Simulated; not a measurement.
## Single-point calculation, with input and output: Ti₁₈HO₃₆ (part 2 of 2)

Ti₁₈HO₃₆ (defect cell, 55 atoms in the cell); DFT PBE, scalar-relativistic, plane waves, PAW, spin-polarised; cutoff 420 eV, 2×1×2 k-mesh, Gaussian smearing of 0.05 eV, collinear spins. The structure derives from a Materials Project entry.

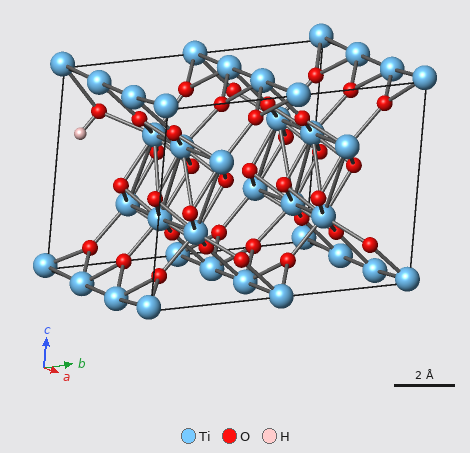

**Figure 1.** The input geometry (ball-and-stick view of the cell of the calculation, seen slightly off an axis). An atom can appear more than once, as a periodic image.

**Log, continued**
```
  k-point 0 ↑: bands = ["-48.5546", "-48.5343", "-48.5052", "-48.4827", "-48.4783", "-48.4709", "-48.4599", "-48.4531", "-48.4397", "-48.4389", "-48.4321", "-48.4308", "-48.4299", "-48.4264", "-48.4087", "-48.4042", "-48.4037", "-48.3860", "-25.0142", "-24.9957", "-24.9657", "-24.9589", "-24.9517", "-24.9442", "-24.9396", "-24.9310", "-24.9254", "-24.9222", "-24.9087", "-24.9041", "-24.8997", "-24.8910", "-24.8270", "-24.8177", "-24.7906", "-24.7673", "-24.7659", "-24.7614", "-24.7514", "-24.7504",
      "-24.7426", "-24.7319", "-24.7280", "-24.7195", "-24.7043", "-24.7006", "-24.6872", "-24.6859", "-24.6758", "-24.6717", "-24.6670", "-24.6602", "-24.6573", "-24.6476", "-24.6460", "-24.6446", "-24.6382", "-24.6304", "-24.6278", "-24.6243", "-24.6214", "-24.6164", "-24.6143", "-24.6085", "-24.6011", "-24.5979", "-24.5914", "-24.5868", "-24.5841", "-24.5768", "-24.5356", "-24.5196", "-10.5906", "-9.7688", "-9.4023", "-9.2373", "-8.9819", "-8.9643", "-8.9023", "-8.8792",
      "-8.8687", "-8.8596", "-8.8199", "-8.7583", "-8.7266", "-8.6815", "-8.6276", "-8.6264", "-8.5839", "-8.5671", "-8.5402", "-8.4527", "-8.4359", "-8.4087", "-8.3765", "-8.3719", "-8.3533", "-8.3424", "-8.3331", "-8.3226", "-8.3040", "-8.2916", "-8.2747", "-8.2597", "-8.2461", "-8.2289", "-8.1429", "-7.9874", "1.9809", "2.9033", "3.0703", "3.1285", "3.2976", "3.4955", "3.5192", "3.5720", "3.6115", "3.6285", "3.6583", "3.6788",
      "3.6944", "3.7222", "3.7434", "3.7542", "3.7865", "3.8715", "3.8764", "3.8857", "3.9266", "3.9428", "3.9707", "3.9924", "4.0226", "4.0492", "4.0869", "4.1213", "4.2047", "4.2275", "4.2749", "4.3359", "4.3514", "4.4263", "4.5031", "4.5762", "4.5914", "4.6244", "4.6558", "4.6911", "4.7139", "4.7396", "4.7614", "4.7816", "4.8220", "4.8592", "4.9003", "5.0006", "5.0210", "5.0290", "5.0871", "5.1422",
      "5.1578", "5.1854", "5.1974", "5.2211", "5.3543", "5.5315", "5.7164", "5.7328", "5.7570", "5.7858", "5.8296", "5.8576", "5.8697", "6.0121", "6.0493", "6.0623", "6.0762", "6.0984", "6.1784", "6.1961", "6.1985", "6.2304", "6.2529", "6.2618", "6.3209", "6.3432", "6.3817", "6.4173", "6.4265", "6.4630", "6.4733", "6.6002", "6.6569", "6.7811", "6.7936", "6.8527", "6.8691", "6.8958", "6.9502", "6.9599",
      "7.0301", "7.0563", "7.1117", "7.1538", "7.1728", "7.1833", "7.2134", "7.2281", "7.2452", "7.3162", "7.3302", "7.3808", "7.5014", "7.6325", "7.6679", "7.9123", "10.2952", "10.3084", "10.5667", "10.5871", "10.6985", "10.7090", "10.7184", "10.7268", "10.7618", "10.7954", "10.8053", "10.8323", "10.8720", "10.9199", "10.9559", "11.0843", "11.1052", "11.1271", "11.1558", "11.1791", "11.1831"]
  k-point 1 ↑: bands = ["-48.5546", "-48.5343", "-48.5051", "-48.4829", "-48.4773", "-48.4719", "-48.4599", "-48.4533", "-48.4393", "-48.4390", "-48.4323", "-48.4313", "-48.4289", "-48.4269", "-48.4086", "-48.4042", "-48.4036", "-48.3860", "-25.0134", "-24.9932", "-24.9634", "-24.9562", "-24.9551", "-24.9432", "-24.9345", "-24.9295", "-24.9239", "-24.9211", "-24.9145", "-24.9043", "-24.8990", "-24.8918", "-24.8301", "-24.8217", "-24.7854", "-24.7729", "-24.7656", "-24.7642", "-24.7522", "-24.7507",
      "-24.7418", "-24.7304", "-24.7282", "-24.7174", "-24.7073", "-24.7010", "-24.6879", "-24.6817", "-24.6774", "-24.6735", "-24.6679", "-24.6592", "-24.6587", "-24.6496", "-24.6446", "-24.6429", "-24.6378", "-24.6316", "-24.6273", "-24.6247", "-24.6208", "-24.6175", "-24.6162", "-24.6085", "-24.6003", "-24.5977", "-24.5943", "-24.5847", "-24.5822", "-24.5733", "-24.5365", "-24.5204", "-10.5739", "-9.5110", "-9.4569", "-9.3898", "-9.1988", "-8.9426", "-8.9385", "-8.8734",
      "-8.8583", "-8.8371", "-8.8225", "-8.7855", "-8.7544", "-8.6979", "-8.6774", "-8.6340", "-8.5777", "-8.5158", "-8.4828", "-8.4476", "-8.4289", "-8.3955", "-8.3865", "-8.3782", "-8.3728", "-8.3417", "-8.3343", "-8.3284", "-8.2976", "-8.2689", "-8.2602", "-8.2540", "-8.2317", "-8.1454", "-8.0776", "-8.0350", "1.9811", "2.7572", "3.0730", "3.2977", "3.3509", "3.4240", "3.4914", "3.5419", "3.5963", "3.6026", "3.6279", "3.6822",
      "3.7077", "3.7409", "3.7691", "3.7855", "3.8071", "3.8230", "3.8547", "3.9445", "3.9608", "3.9959", "4.0322", "4.0447", "4.0709", "4.1109", "4.1356", "4.1563", "4.1745", "4.1862", "4.2268", "4.2765", "4.2865", "4.3402", "4.3982", "4.4254", "4.5241", "4.5961", "4.6341", "4.6915", "4.7008", "4.7486", "4.7712", "4.8106", "4.8416", "4.8684", "4.9286", "4.9634", "5.0373", "5.0445", "5.0790", "5.1283",
      "5.1434", "5.1694", "5.1870", "5.3960", "5.5540", "5.5785", "5.5948", "5.6053", "5.6769", "5.6850", "5.8611", "5.8908", "5.9604", "6.0113", "6.0489", "6.0828", "6.1042", "6.1187", "6.1433", "6.2155", "6.2280", "6.2620", "6.3262", "6.3514", "6.3588", "6.4174", "6.4286", "6.4476", "6.4754", "6.4995", "6.5434", "6.5667", "6.6904", "6.7037", "6.7462", "6.7612", "6.8210", "6.8735", "6.9444", "6.9979",
      "7.0375", "7.0654", "7.1127", "7.1275", "7.1532", "7.2054", "7.2216", "7.2462", "7.2541", "7.2698", "7.3475", "7.3713", "7.4126", "7.6133", "7.6839", "7.7977", "10.3420", "10.3633", "10.4917", "10.5264", "10.6012", "10.6718", "10.7141", "10.7256", "10.7447", "10.7735", "10.8052", "10.8278", "10.8612", "10.9133", "10.9335", "11.0316", "11.0589", "11.1139", "11.1375", "11.1507", "11.2160"]
  k-point 2 ↑: bands = ["-48.5531", "-48.5361", "-48.5035", "-48.4821", "-48.4724", "-48.4677", "-48.4646", "-48.4611", "-48.4499", "-48.4346", "-48.4325", "-48.4296", "-48.4292", "-48.4202", "-48.4111", "-48.4049", "-48.4017", "-48.3850", "-25.0793", "-25.0563", "-25.0487", "-25.0344", "-25.0248", "-25.0088", "-24.9237", "-24.9004", "-24.8958", "-24.8821", "-24.8147", "-24.8094", "-24.7945", "-24.7889", "-24.7856", "-24.7695", "-24.7598", "-24.7531", "-24.7526", "-24.7417", "-24.7316", "-24.7282",
      "-24.7223", "-24.7157", "-24.7115", "-24.7052", "-24.6975", "-24.6965", "-24.6898", "-24.6872", "-24.6841", "-24.6789", "-24.6753", "-24.6719", "-24.6663", "-24.6594", "-24.6570", "-24.6537", "-24.6525", "-24.6423", "-24.6396", "-24.6358", "-24.6351", "-24.6278", "-24.6232", "-24.6187", "-24.6170", "-24.6155", "-24.6078", "-24.6068", "-24.5975", "-24.5949", "-24.5847", "-24.5744", "-10.5782", "-9.5793", "-9.4839", "-9.2162", "-9.1858", "-9.0385", "-9.0138", "-8.8711",
      "-8.8333", "-8.7880", "-8.7512", "-8.7264", "-8.7106", "-8.6923", "-8.6629", "-8.6504", "-8.6381", "-8.6163", "-8.5579", "-8.4392", "-8.4201", "-8.4162", "-8.3958", "-8.3688", "-8.3606", "-8.3364", "-8.3190", "-8.3131", "-8.2962", "-8.2788", "-8.2560", "-8.2361", "-8.1696", "-8.1170", "-8.1140", "-8.0775", "1.9915", "3.2019", "3.2220", "3.2353", "3.2486", "3.3171", "3.3345", "3.3957", "3.4160", "3.4258", "3.5022", "3.5329",
      "3.5730", "3.6422", "3.7452", "3.7758", "3.8006", "3.8202", "3.8996", "3.9459", "3.9863", "4.0165", "4.0352", "4.0682", "4.0749", "4.0797", "4.1130", "4.1509", "4.1710", "4.2127", "4.2422", "4.2688", "4.3055", "4.3228", "4.3466", "4.3622", "4.4659", "4.4961", "4.5071", "4.5289", "4.6819", "4.8194", "4.8443", "4.9512", "5.0085", "5.0706", "5.1034", "5.1088", "5.1579", "5.1885", "5.2719", "5.3319",
      "5.3615", "5.5547", "5.5978", "5.6039", "5.6708", "5.6841", "5.7180", "5.7713", "5.8144", "5.8394", "5.8508", "5.8858", "5.9298", "5.9378", "5.9620", "6.0006", "6.0397", "6.0878", "6.0962", "6.1079", "6.1177", "6.1352", "6.1463", "6.1753", "6.2045", "6.2379", "6.2628", "6.3356", "6.3764", "6.4140", "6.4833", "6.5417", "6.5785", "6.6187", "6.7024", "6.7319", "6.7459", "6.7977", "6.8636", "6.9394",
      "6.9800", "7.0280", "7.0805", "7.1161", "7.1476", "7.1797", "7.1974", "7.2090", "7.2344", "7.2732", "7.3064", "7.3666", "7.6140", "7.6223", "7.7047", "7.8165", "10.5397", "10.5402", "10.5833", "10.6235", "10.6762", "10.6952", "10.7055", "10.7441", "10.7930", "10.8308", "10.8383", "10.8594", "10.9000", "10.9442", "10.9533", "10.9860", "11.0027", "11.0310", "11.0570", "11.1024", "11.1323"]
  k-point 3 ↓: bands = ["-48.4770", "-48.4589", "-48.4424", "-48.4419", "-48.4318", "-48.4286", "-48.4112", "-48.4083", "-48.4066", "-48.3987", "-48.3904", "-48.3872", "-48.3799", "-48.3680", "-48.3663", "-48.3270", "-48.3205", "-48.3009", "-25.0472", "-25.0335", "-25.0239", "-25.0021", "-24.9578", "-24.9007", "-24.8887", "-24.8662", "-24.8624", "-24.8503", "-24.7626", "-24.7490", "-24.7441", "-24.7268", "-24.7222", "-24.7176", "-24.7113", "-24.7025", "-24.6967", "-24.6906", "-24.6792", "-24.6755",
      "-24.6682", "-24.6649", "-24.6592", "-24.6521", "-24.6491", "-24.6463", "-24.6433", "-24.6361", "-24.6321", "-24.6271", "-24.6252", "-24.6224", "-24.6175", "-24.6114", "-24.6077", "-24.6030", "-24.6004", "-24.5947", "-24.5910", "-24.5885", "-24.5833", "-24.5778", "-24.5767", "-24.5748", "-24.5651", "-24.5544", "-24.5478", "-24.5249", "-24.5187", "-24.4890", "-24.4857", "-24.4349", "-10.5681", "-9.3804", "-9.3197", "-9.2298", "-9.2128", "-9.1875", "-9.1273", "-9.0122",
      "-8.9617", "-8.8601", "-8.8326", "-8.7180", "-8.7060", "-8.6894", "-8.6599", "-8.6502", "-8.6424", "-8.6096", "-8.5548", "-8.4844", "-8.4691", "-8.3648", "-8.3427", "-8.3316", "-8.3215", "-8.3122", "-8.2931", "-8.2732", "-8.2553", "-8.2487", "-8.1909", "-8.1894", "-8.1718", "-8.1502", "-8.1498", "-8.0794", "1.9963", "3.1400", "3.1521", "3.2367", "3.2408", "3.3505", "3.3684", "3.4295", "3.5052", "3.5514", "3.5582", "3.6050",
      "3.6290", "3.6609", "3.7150", "3.7549", "3.7956", "3.8088", "3.8519", "3.8762", "3.9331", "3.9552", "3.9769", "4.0221", "4.0640", "4.0905", "4.1057", "4.1303", "4.1704", "4.1750", "4.2121", "4.3011", "4.3240", "4.3645", "4.4074", "4.4548", "4.4921", "4.5205", "4.5499", "4.5787", "4.7081", "4.8297", "4.8724", "4.8973", "5.0302", "5.0765", "5.1081", "5.1752", "5.2323", "5.2741", "5.3270", "5.4022",
      "5.4419", "5.5219", "5.5350", "5.5731", "5.6047", "5.6289", "5.6813", "5.7291", "5.7730", "5.7814", "5.8611", "5.8722", "5.9062", "5.9323", "5.9768", "5.9956", "6.0408", "6.0736", "6.0994", "6.1230", "6.1363", "6.1904", "6.2323", "6.2718", "6.3167", "6.3517", "6.3682", "6.3922", "6.4109", "6.4202", "6.4450", "6.5763", "6.5861", "6.6222", "6.6553", "6.6700", "6.7243", "6.7498", "6.8275", "6.8471",
      "6.8730", "6.8859", "6.9295", "7.0842", "7.1470", "7.1870", "7.2392", "7.3066", "7.3181", "7.3711", "7.4205", "7.4741", "7.5590", "7.6005", "7.6525", "7.7619", "10.5271", "10.5489", "10.5735", "10.6477", "10.6806", "10.7243", "10.7572", "10.8246", "10.8535", "10.8842", "10.9667", "10.9734", "10.9969", "11.0145", "11.0310", "11.0706", "11.0779", "11.1039", "11.1472", "11.1667", "11.1817"]
--- Löwdin populations: 55 sites ---
  site symbol       q [e]    m [muB]
     0     Ti     10.6695     0.0180
     1     Ti     10.6575     0.0228
     2     Ti     10.6557     0.0280
     3     Ti     10.6527     0.0234
     4     Ti     10.6679     0.0182
     5     Ti     10.6591     0.0218
     6     Ti     10.6558     0.0230
     7     Ti     10.6593     0.0205
     8     Ti     10.6545     0.0231
     9     Ti     10.6517     0.0267
    10     Ti     10.6525     0.0227
    11     Ti     10.6567     0.0199
    12     Ti     10.6582     0.1198
    13     Ti     10.6516     0.1125
    14     Ti     10.6452     0.1378
    15     Ti     10.6532     0.1475
    16     Ti     10.6444     0.1291
    17     Ti     10.6525     0.1477
    18      O      6.6538    -0.0040
    19      O      6.6530    -0.0041
    20      O      6.6481    -0.0059
    21      O      6.6506    -0.0036
    22      O      6.6531    -0.0038
    23      O      6.6551    -0.0035
    24      O      6.6152    -0.0013
    25      O      6.6479    -0.0010
    26      O      6.5815    -0.0018
    27      O      6.6095    -0.0015
    28      O      6.5824    -0.0016
    29      O      6.6084    -0.0014
    30      O      6.6611    -0.0032
    31      O      6.6611    -0.0032
    32      O      6.6621    -0.0037
    33      O      6.6599    -0.0029
    34      O      6.6589    -0.0029
    35      O      6.6440    -0.0036
    36      O      6.7158    -0.0009
    37      O      6.6633    -0.0028
    38      O      6.6525    -0.0029
    39      O      6.6643    -0.0034
    40      O      6.6529    -0.0029
    41      O      6.6654    -0.0030
    42      O      6.6289    -0.0015
    43      O      6.5998    -0.0015
    44      O      6.6103    -0.0020
    45      O      6.5951    -0.0012
    46      O      6.6321    -0.0010
    47      O      6.6083    -0.0013
    48      O      6.6498    -0.0041
    49      O      6.6516    -0.0025
    50      O      6.6505    -0.0048
    51      O      6.6413    -0.0040
    52      O      6.6471    -0.0042
    53      O      6.6504    -0.0025
    54      H      0.6084     0.0001
  spilling = 0.003484 (of n_electrons = 433.000000)
--- Band densities, each state counted as filled ---
  window                                       electrons  max residual (eV)  cut levels
  e_range: [-0.25, 0.25]             4.750000 + 3.500000             2.2e-6           0
  e_range: [-1.2, 0]                 1.000000 + 0.000000             2.0e-6           0
  e_range: [0, 1.2]                34.750000 + 33.000000             2.7e-6           0
```

**Results in brief**

| quantity | value |
| --- | --- |
| outcome | converged |
| electrons treated | 433 |
| free energy | −65510.1990 eV |
| Fermi energy | 10.413 eV |
| gap on the k-point mesh | none (metallic) |
| net moment of the cell | 0.97 μB |
| integrated absolute moment | 1.18 μB |
| largest force (length of the vector) | 0.054 eV/Å |
| hardware | 8 threads of Arm Neoverse N1, 98 GiB of memory available, shared host |
| wall time | 3 min (CPU time 24 min) |
| peak memory | 8.7 GiB |

**Notes**

Notes on the run: no lower state was ruled out. The k-point mesh may be coarse for a cell of this size, so the results may not be converged.
